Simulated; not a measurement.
## Run report: SrP3, geometry relaxation (part 1 of 2)

System: SrP3 (16 atoms in the cell).
Method: DFT PBE, scalar-relativistic, plane waves, PAW, no spin polarisation.

The structure derives from a Materials Project entry. It belongs to a series of runs on one base structure; here: structure listed in a database for this formula (C2/m, No. 12).

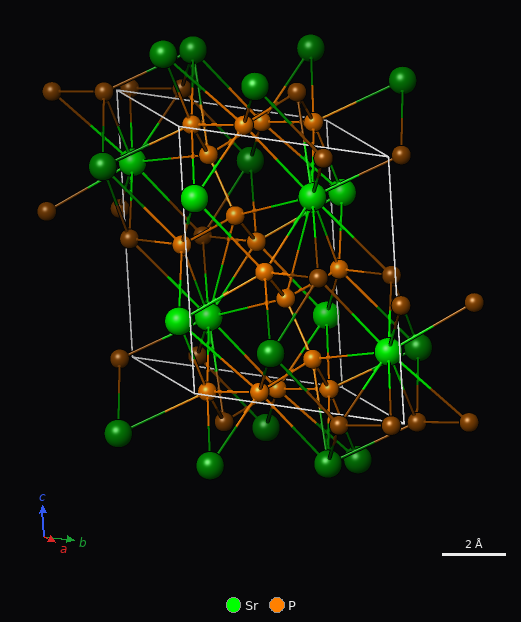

Figure 1. The input geometry (ball-and-stick view of the cell of the calculation, seen slightly off an axis; neighbours outside the cell are drawn fainter).

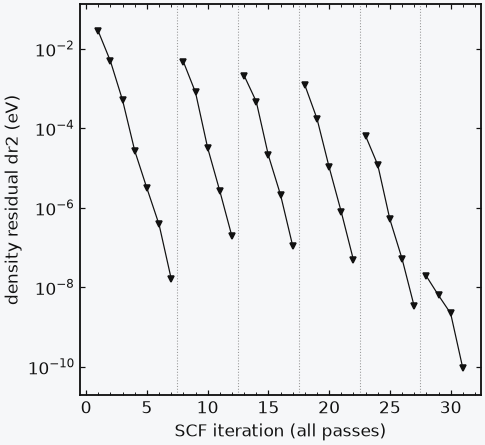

Figure 2. Convergence of the self-consistent field: density residual dr2 against the SCF iteration. The dotted lines part the SCF passes of the relaxation: geometry steps, rejected trials and re-solves on a re-selected basis. The 6 passes take 4 to 7 iterations each, 31 in all.

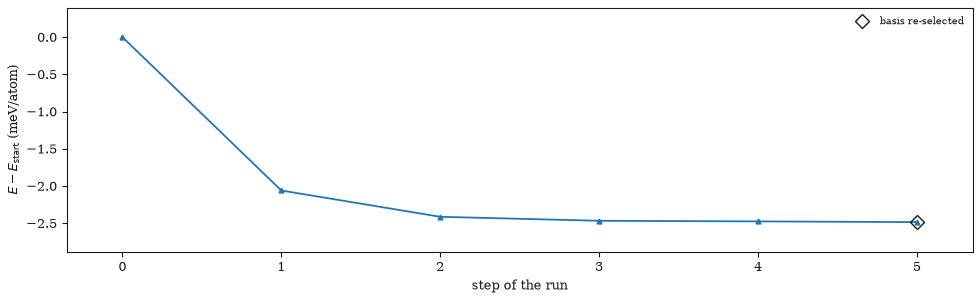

Figure 3. Progress of the relaxation, step by step (the first geometry is step 0 here and step 1 in the log).

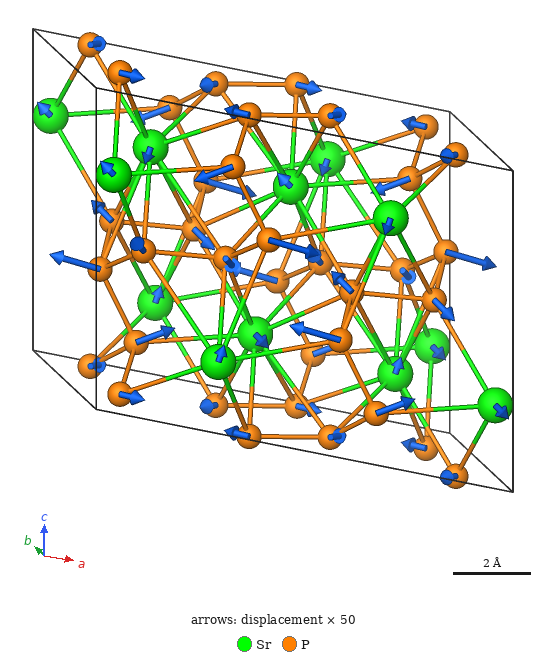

Figure 4. The starting structure with the displacements (without the part carried along by the change of the cell) as blue arrows, magnified 50 times (ball-and-stick view of the cell 2 times as large as that of the calculation, set on its symmetry axes, seen slightly off an axis). The energy falls by 2.5 meV per atom in 4 geometry steps. The largest force component goes from 0.33 to 0.0032 eV/Å. Pressure: 1.05 GPa at the start and −0.01 GPa at the end. The largest moves relative to the cell, 0.029 Å, are those of P9 and P12. By element the largest moves are P 0.029 Å, Sr 0.011 Å. The drawn cell changes as follows: a 11.536 → 11.529 Å (−0.1 %), b 7.437 → 7.457 Å (+0.3 %), c 8.617 → 8.632 Å (+0.2 %), β 103.9° → 103.6°; the volume changes by +0.5 %. Among the contacts that change: Sr2–P9 3.298 → 3.270 Å, P10–P12 2.235 → 2.258 Å, P12–P14 2.190 → 2.213 Å, P10–P15 2.176 → 2.199 Å. The space group stays C2/m (No. 12). A last SCF at the same geometry on a re-selected plane-wave basis shifts the energy by next to nothing (0.0 meV per atom). (Atoms are counted from 1 in the order of the input.)

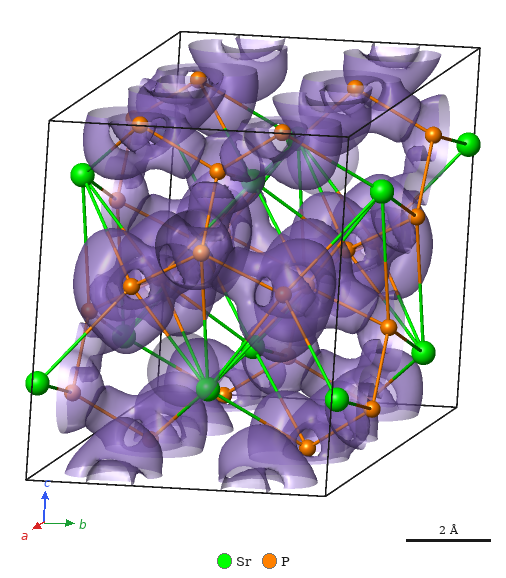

Figure 5. Isosurface of the electron localisation function at 0.7 (purple), seen slightly off an axis. Core shells and regions of very low density are left out. Sticks mark near contacts. The outline is the cell set on symmetry axes. The ELF exceeds this value in sheets that run through the cell in two directions, counted in one cell of 32 atoms. Along the contacts the grid gives the following. P–P (2.20 Å): the ELF peaks at about 0.90 between the atoms (a shared electron pair). Sr–P (3.07 Å): the ELF peaks at about 0.90 in the valence shell of P, 0.9 Å from its nucleus, and drops to about 0.10 between the two atoms, which marks a closed-shell, largely ionic contact. The fields are those of the smooth PAW valence density.

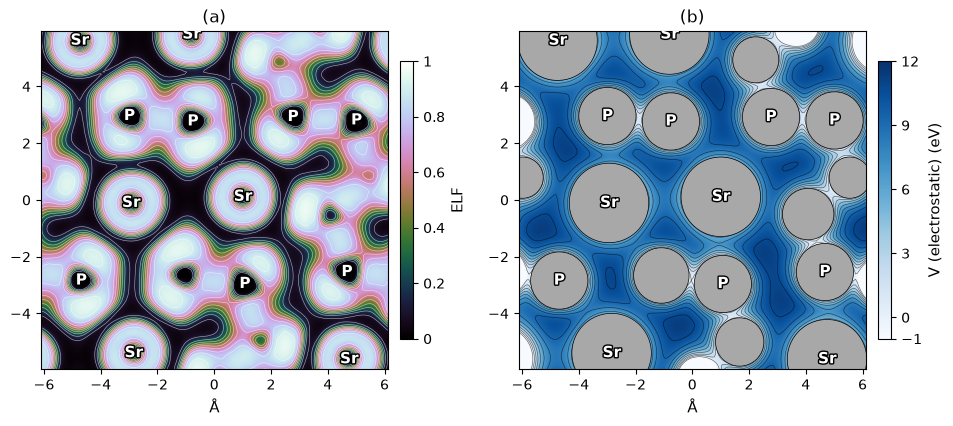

Figure 6. (a) ELF; (b) electrostatic potential (local pseudopotential plus Hartree) felt by an electron on the (011) plane of the conventional cell. Grey discs, where drawn, cover atomic cores. Atoms in the plane: Sr and P. Sr–P (3.07 Å): the ELF peaks at about 0.80 in the valence shell of P, 0.9 Å from its nucleus, and drops to about 0.10 between the two atoms (a largely ionic contact). The strong features right at Sr lie inside the PAW spheres (semicore, d or f shells) and say nothing about bonding. Outside the cores the potential energy rises away from the atoms and is highest about 1.9 Å from the nearest atoms; outside the discs it spans about 12 eV, and its zero is arbitrary.

The input and output of the run follow.

**The input**
```yaml
crystal:
  lattice:
    - [5.7677993595, -3.7185080376, 0.0]
    - [5.7677993595, 3.7185080376, 0.0]
    - [-2.0658219275, 0.0, 8.365239955]
  atoms:
    - { symbol: Sr, position: [0.9572995, 0.9572995, 0.2595532] }
    - { symbol: Sr, position: [0.29325954, 0.29325954, 0.2231353] }
    - { symbol: Sr, position: [0.70674046, 0.70674046, 0.7768647] }
    - { symbol: Sr, position: [0.0427005, 0.0427005, 0.7404468] }
    - { symbol: P, position: [0.63913264, 0.16641385, 0.97624696] }
    - { symbol: P, position: [0.90361833, 0.39939258, 0.48667518] }
    - { symbol: P, position: [0.67202308, 0.67202308, 0.16050352] }
    - { symbol: P, position: [0.60060742, 0.09638167, 0.51332482] }
    - { symbol: P, position: [0.5852423, 0.5852423, 0.36621934] }
    - { symbol: P, position: [0.32797692, 0.32797692, 0.83949648] }
    - { symbol: P, position: [0.39939258, 0.90361833, 0.48667518] }
    - { symbol: P, position: [0.4147577, 0.4147577, 0.63378066] }
    - { symbol: P, position: [0.36086736, 0.83358615, 0.02375304] }
    - { symbol: P, position: [0.09638167, 0.60060742, 0.51332482] }
    - { symbol: P, position: [0.16641385, 0.63913264, 0.97624696] }
    - { symbol: P, position: [0.83358615, 0.36086736, 0.02375304] }
basis:
  ecutwfc: 420
kpoints:
  mp_grid: { grid: [6, 6, 4] }
hamiltonian:
  xc: pbe
scf:
  occupations: { method: gaussian, width: 0.02 }
output:
  forces: true
  stress: true
  eigenvalues: true
  write_density: true
  write_potential: true
  elf: true
  volumetric_format: npy
relax:
  adjacent_minimum: "off"
  f_tol: 0.01
  max_steps: 80
  cell: { stress_tol: 0.05 }
```

Command:
```bash
dft run input.yaml --threads 1 --pin off --max-ram 2560MiB --backend cpu --events-out ev --progress --plain --runs-dir out
```

**The program's output**
```
Engine: dft, x86_64-unknown-linux-gnu
Pseudopotentials: kind: paw
Pseudopotential: Sr, paw, valence charge 10, recommended cutoff 420 eV (normal), Sr.paw
Pseudopotential: P, paw, valence charge 5, recommended cutoff 420 eV (normal), P.paw
Functional definition: PBE
  parameter kappa = 0.804
  parameter beta = 0.06672455060314922
  exchange = pbe_x(kappa = kappa, mu = beta*pi^2/3)
  correlation = pbe_c(beta = beta)
Crystal: 16 atoms, lattice volume = 358.829 Å³
Basis set: ecut = 420 eV, 7029 PW (Γ), exchange–correlation on 96×96×120 points (8 copies of the dense FFT grid, shifted against one another)
Bands: 66, of which v1, the nominal top of the filled ones, is band 50 counted from 1 (49 counted from 0)
Symmetry: 4 space group operations
Space group: C2/m (ITA 12), of the structure as read, at distance tolerance 7.1e-5 Å
k-points: 47 of 144
Non-local potential: Sr, projectors of the file, l = 0: 3, l = 1: 2, l = 2: 2
Non-local potential: P, projectors of the file, l = 0: 2, l = 1: 2, l = 2: 2
PAW form: soft (Blöchl's): semilocal exchange-correlation on the pseudo side does not see the compensation charge
PAW one-centre angular grid: Sr, 110 points (default); XC on 64 Gauss nodes
PAW one-centre angular grid: P, 110 points (default); XC on 64 Gauss nodes
Initial density: superposition of atomic densities (neutral atoms: chi_scale 0, normalization atom), corrected by the library's trained network
Initial wavefunctions: pseudopotential atomic-orbital guess
Functional: x = pbe(κ = 0.804, μ = 0.2195149727645171), c = pbe(β = 0.06672455060314922)
SCF iter   1: F=—  HF=-23255.755992 eV  |F-HF|=—  |Δ(HF+E_count)|=         —  Δρ=2.23e-3  dr2=2.73e-2  ethr=1.77e-3  ⟨swp⟩=11.7  Hψ=20056  notcnv=0  defer=96
preconditioner: auto → Resta (q_TF=auto, 2.205 Å⁻¹)  ε∞=3.8  [insulator: Δε(μ)=0.406 eV  Ē_g=11.293 eV  σ=0.020 eV  W_gap=1.00  n_scr=66 (ndim 8)  ℏωp=18.8 eV  f_vac=0.000  D(μ)=0.00/eV (n_scr^D=0)  ε∞_Penn≈3.8]
SCF iter   2: F=—  HF=-23255.749296 eV  |F-HF|=—  |Δ(HF+E_count)|=   6.70e-3  Δρ=1.18e-3  dr2=4.84e-3  ethr=2.73e-5  ⟨swp⟩=3.7  Hψ=6534  notcnv=0  defer=444
SCF iter   3: F=—  HF=-23255.749886 eV  |F-HF|=—  |Δ(HF+E_count)|=   5.90e-4  Δρ=3.49e-4  dr2=5.01e-4  ethr=4.84e-6  ⟨swp⟩=3.0  Hψ=5674  notcnv=0  defer=444
SCF iter   4: F=—  HF=-23255.750012 eV  |F-HF|=—  |Δ(HF+E_count)|=   1.26e-4  Δρ=7.79e-5  dr2=2.69e-5  ethr=5.01e-7  ⟨swp⟩=2.6  Hψ=4712  notcnv=0  defer=444
SCF iter   5: F=—  HF=-23255.749925 eV  |F-HF|=—  |Δ(HF+E_count)|=   8.79e-5  Δρ=2.28e-5  dr2=3.08e-6  ethr=2.69e-8  ⟨swp⟩=2.4  Hψ=5017  notcnv=0  defer=444
SCF iter   6: F=—  HF=-23255.749925 eV  |F-HF|=—  |Δ(HF+E_count)|=   8.87e-7  Δρ=7.52e-6  dr2=3.77e-7  ethr=3.08e-9  ⟨swp⟩=2.7  Hψ=5119  notcnv=0  defer=444
SCF iter   7: F=-23255.749926 eV  HF=-23255.749925 eV  |F-HF|=3.97e-9  |Δ(HF+E_count)|=   8.45e-8  Δρ=1.78e-6  dr2=1.62e-8  ethr=1.00e-10  ⟨swp⟩=24.5  Hψ=32413  notcnv=0
SCF 1 converged in 7 iterations: F = -23255.749926 eV  dr2 = 1.62e-8
  greatest PAW one-centre occupation: 0.987 electrons in one spin orbital (limit 2), on the Sr atom at site 2 (counted from 0), in its partial waves of l = 0
relax step   1: F+E_penalty+E_count = -23255.74992550 eV  Δ(F+E_penalty+E_count) = +0.000e0 eV  max|allowed force component| = 3.297e-1 eV/Å  Δτ_max = 0.0000 Å  P = +1.048 GPa  Ω = 358.829 Å³  (7 SCF iters, dr2 threshold 1.00e-7 eV, accepted)
Crystal: 16 atoms, lattice volume = 359.517 Å³
Basis set: ecut = 420 eV, 7045 PW (Γ), exchange–correlation on 96×96×120 points (8 copies of the dense FFT grid, shifted against one another)
Initial density: handed on by an earlier stage of this run
Initial wavefunctions: those handed on with the density
iter 1 solved again at ethr=4.20e-6 eV; its pass at ethr=3.10e-3 eV (dr2=4.20e-3 eV) is discarded
SCF iter   1: F=—  HF=-23255.784052 eV  |F-HF|=—  |Δ(HF+E_count)|=         —  Δρ=1.00e-3  dr2=4.72e-3  ethr=4.20e-6  ⟨swp⟩=6.5  Hψ=16835  notcnv=0  defer=6
preconditioner: auto → Resta (q_TF=auto, 2.204 Å⁻¹)  ε∞=3.8  [insulator: Δε(μ)=0.354 eV  Ē_g=11.253 eV  σ=0.020 eV  W_gap=1.00  n_scr=66 (ndim 8)  ℏωp=18.8 eV  f_vac=0.000  D(μ)=0.00/eV (n_scr^D=0)  ε∞_Penn≈3.8]
SCF iter   2: F=—  HF=-23255.783086 eV  |F-HF|=—  |Δ(HF+E_count)|=   9.66e-4  Δρ=5.03e-4  dr2=7.95e-4  ethr=4.20e-6  ⟨swp⟩=2.6  Hψ=4102  notcnv=0  defer=2
SCF iter   3: F=—  HF=-23255.782886 eV  |F-HF|=—  |Δ(HF+E_count)|=   1.99e-4  Δρ=1.10e-4  dr2=3.19e-5  ethr=7.95e-7  ⟨swp⟩=3.0  Hψ=6102  notcnv=0  defer=1
SCF iter   4: F=—  HF=-23255.782892 eV  |F-HF|=—  |Δ(HF+E_count)|=   6.07e-6  Δρ=2.37e-5  dr2=2.62e-6  ethr=3.19e-8  ⟨swp⟩=2.2  Hψ=4554  notcnv=0  defer=1
SCF iter   5: F=-23255.782893 eV  HF=-23255.782893 eV  |F-HF|=7.25e-8  |Δ(HF+E_count)|=   6.66e-7  Δρ=6.94e-6  dr2=1.89e-7  ethr=1.60e-9  ⟨swp⟩=22.6  Hψ=34410  notcnv=0
SCF 2 converged in 5 iterations: F = -23255.782893 eV  dr2 = 1.89e-7
relax step   2: F+E_penalty+E_count = -23255.78289312 eV  Δ(F+E_penalty+E_count) = -3.297e-2 eV  max|allowed force component| = 1.103e-1 eV/Å  Δτ_max = 0.0209 Å  P = +0.447 GPa  Ω = 359.517 Å³  energy of the carried Pulay correction = -5.993e-5 eV  (5 SCF iters, dr2 threshold 1.60e-6 eV, accepted)
Crystal: 16 atoms, lattice volume = 360.774 Å³
Basis set: ecut = 420 eV, 7081 PW (Γ), exchange–correlation on 96×96×120 points (8 copies of the dense FFT grid, shifted against one another)
iter 1 solved again at ethr=1.97e-6 eV; its pass at ethr=3.10e-3 eV (dr2=1.97e-3 eV) is discarded
SCF iter   1: F=—  HF=-23255.789132 eV  |F-HF|=—  |Δ(HF+E_count)|=         —  Δρ=7.21e-4  dr2=2.11e-3  ethr=1.97e-6  ⟨swp⟩=6.6  Hψ=16434  notcnv=0  defer=10
preconditioner: auto → Resta (q_TF=auto, 2.203 Å⁻¹)  ε∞=3.8  [insulator: Δε(μ)=0.372 eV  Ē_g=11.226 eV  σ=0.020 eV  W_gap=1.00  n_scr=66 (ndim 8)  ℏωp=18.8 eV  f_vac=0.000  D(μ)=0.00/eV (n_scr^D=0)  ε∞_Penn≈3.8]
SCF iter   2: F=—  HF=-23255.788720 eV  |F-HF|=—  |Δ(HF+E_count)|=   4.12e-4  Δρ=3.75e-4  dr2=4.68e-4  ethr=1.97e-6  ⟨swp⟩=2.7  Hψ=4538  notcnv=0  defer=3
SCF iter   3: F=—  HF=-23255.788544 eV  |F-HF|=—  |Δ(HF+E_count)|=   1.76e-4  Δρ=6.58e-5  dr2=2.06e-5  ethr=4.68e-7  ⟨swp⟩=2.5  Hψ=4894  notcnv=0  defer=1
SCF iter   4: F=—  HF=-23255.788545 eV  |F-HF|=—  |Δ(HF+E_count)|=   7.73e-7  Δρ=2.03e-5  dr2=2.09e-6  ethr=2.06e-8  ⟨swp⟩=2.5  Hψ=5734  notcnv=0  defer=1
SCF iter   5: F=-23255.788545 eV  HF=-23255.788545 eV  |F-HF|=5.98e-8  |Δ(HF+E_count)|=   4.26e-7  Δρ=5.96e-6  dr2=1.09e-7  ethr=7.60e-10  ⟨swp⟩=22.1  Hψ=33940  notcnv=0
SCF 3 converged in 5 iterations: F = -23255.788545 eV  dr2 = 1.09e-7
relax step   3: F+E_penalty+E_count = -23255.78854504 eV  Δ(F+E_penalty+E_count) = -5.652e-3 eV  max|allowed force component| = 3.829e-2 eV/Å  Δτ_max = 0.0127 Å  P = -0.037 GPa  Ω = 360.774 Å³  energy of the carried Pulay correction = -1.692e-4 eV  (5 SCF iters, dr2 threshold 7.60e-7 eV, accepted)
Crystal: 16 atoms, lattice volume = 360.696 Å³
Basis set: ecut = 420 eV, 7069 PW (Γ), exchange–correlation on 96×96×120 points (8 copies of the dense FFT grid, shifted against one another)
iter 1 solved again at ethr=1.03e-6 eV; its pass at ethr=3.10e-3 eV (dr2=1.03e-3 eV) is discarded
SCF iter   1: F=—  HF=-23255.789793 eV  |F-HF|=—  |Δ(HF+E_count)|=         —  Δρ=4.25e-4  dr2=1.21e-3  ethr=1.03e-6  ⟨swp⟩=6.3  Hψ=16595  notcnv=0  defer=6
preconditioner: auto → Resta (q_TF=auto, 2.203 Å⁻¹)  ε∞=3.8  [insulator: Δε(μ)=0.369 eV  Ē_g=11.227 eV  σ=0.020 eV  W_gap=1.00  n_scr=66 (ndim 8)  ℏωp=18.8 eV  f_vac=0.000  D(μ)=0.00/eV (n_scr^D=0)  ε∞_Penn≈3.8]
SCF iter   2: F=—  HF=-23255.789531 eV  |F-HF|=—  |Δ(HF+E_count)|=   2.62e-4  Δρ=2.17e-4  dr2=1.73e-4  ethr=1.03e-6  ⟨swp⟩=2.1  Hψ=4445  notcnv=0  defer=1
SCF iter   3: F=—  HF=-23255.789498 eV  |F-HF|=—  |Δ(HF+E_count)|=   3.23e-5  Δρ=6.01e-5  dr2=1.04e-5  ethr=1.73e-7  ⟨swp⟩=2.0  Hψ=5180  notcnv=0
SCF iter   4: F=—  HF=-23255.789401 eV  |F-HF|=—  |Δ(HF+E_count)|=   9.70e-5  Δρ=1.51e-5  dr2=7.74e-7  ethr=1.04e-8  ⟨swp⟩=2.0  Hψ=5455  notcnv=0
SCF iter   5: F=-23255.789402 eV  HF=-23255.789402 eV  |F-HF|=8.01e-9  |Δ(HF+E_count)|=   2.23e-7  Δρ=3.50e-6  dr2=4.81e-8  ethr=9.16e-11  ⟨swp⟩=22.3  Hψ=33201  notcnv=0
SCF 4 converged in 5 iterations: F = -23255.789402 eV  dr2 = 4.81e-8
relax step   4: F+E_penalty+E_count = -23255.78940169 eV  Δ(F+E_penalty+E_count) = -8.567e-4 eV  max|allowed force component| = 1.956e-2 eV/Å  Δτ_max = 0.0084 Å  P = -0.040 GPa  Ω = 360.696 Å³  energy of the carried Pulay correction = -1.624e-4 eV  (5 SCF iters, dr2 threshold 9.16e-8 eV, accepted)
Crystal: 16 atoms, lattice volume = 360.595 Å³
iter 1 solved again at ethr=5.74e-8 eV; its pass at ethr=3.10e-3 eV (dr2=5.74e-5 eV) is discarded
SCF iter   1: F=—  HF=-23255.789643 eV  |F-HF|=—  |Δ(HF+E_count)|=         —  Δρ=1.09e-4  dr2=6.36e-5  ethr=5.74e-8  ⟨swp⟩=4.0  Hψ=14933  notcnv=0
preconditioner: auto → Resta (q_TF=auto, 2.203 Å⁻¹)  ε∞=3.8  [insulator: Δε(μ)=0.369 eV  Ē_g=11.228 eV  σ=0.020 eV  W_gap=1.00  n_scr=66 (ndim 8)  ℏωp=18.8 eV  f_vac=0.000  D(μ)=0.00/eV (n_scr^D=0)  ε∞_Penn≈3.8]
SCF iter   2: F=—  HF=-23255.789647 eV  |F-HF|=—  |Δ(HF+E_count)|=   3.30e-6  Δρ=5.65e-5  dr2=1.19e-5  ethr=5.74e-8  ⟨swp⟩=2.7  Hψ=4926  notcnv=0
SCF iter   3: F=—  HF=-23255.789533 eV  |F-HF|=—  |Δ(HF+E_count)|=   1.14e-4  Δρ=1.17e-5  dr2=5.05e-7  ethr=1.19e-8  ⟨swp⟩=2.0  Hψ=4905  notcnv=0
SCF iter   4: F=—  HF=-23255.789533 eV  |F-HF|=—  |Δ(HF+E_count)|=   9.22e-8  Δρ=3.65e-6  dr2=5.17e-8  ethr=5.05e-10  ⟨swp⟩=2.1  Hψ=5404  notcnv=0
SCF iter   5: F=-23255.789533 eV  HF=-23255.789533 eV  |F-HF|=6.91e-11  |Δ(HF+E_count)|=   1.02e-8  Δρ=8.62e-7  dr2=3.29e-9  ethr=2.39e-11  ⟨swp⟩=20.6  Hψ=29788  notcnv=0
SCF 5 converged in 5 iterations: F = -23255.789533 eV  dr2 = 3.29e-9
relax step   5: F+E_penalty+E_count = -23255.78953295 eV  Δ(F+E_penalty+E_count) = -1.313e-4 eV  max|allowed force component| = 3.233e-3 eV/Å  Δτ_max = 0.0022 Å  P = -0.007 GPa  Ω = 360.595 Å³  energy of the carried Pulay correction = -1.537e-4 eV  (5 SCF iters, dr2 threshold 2.39e-8 eV, accepted)
Initial wavefunctions: pseudopotential atomic-orbital guess (no wavefunctions were taken with the density)
iter 1 solved again at ethr=5.41e-7 eV; its pass at ethr=3.10e-3 eV (dr2=5.41e-4 eV) is discarded
```

The PBE cell relaxation behind this (16 atoms in its input) took 4.6 min (wall time) on one thread of Intel Xeon 6975P-C (Granite Rapids), with a peak memory of 1.1 GiB. The host was shared, and the program was a development build.
